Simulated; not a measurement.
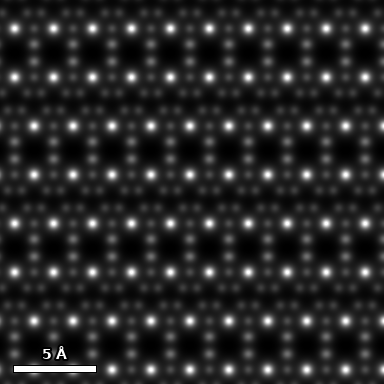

Projected-potential map of a crystal. Computed as the sum of neutral-atom potentials (tabulated electron scattering factors, B = 0.8 Å²) projected along the beam and smoothed by 0.25 Å; brighter is more positive.

Question: What two-dimensional lattice does the image show, and how large is its cell?

Answer: The pattern repeats on a centred rectangular net of 2.4 × 12.0 Å.

Question: Which plane group does this projection have?

Answer: c2mm: perpendicular mirror lines on a centred net, with further twofold points between them.

Question: How many columns does the smallest repeating cell hold, and how many levels of brightness?

Answer: 10 columns in the primitive cell of 14.4 Å², with 4 levels of brightness (about 100, 40, 30, 25 % of the brightest, counted from the darkest point).

The crystal is NaIO₄ (I4_1/a, No. 88) seen along [210]. Structure used: a calculation's input based on an entry of the Crystallography Open Database (the cell may be rescaled by a few per cent).
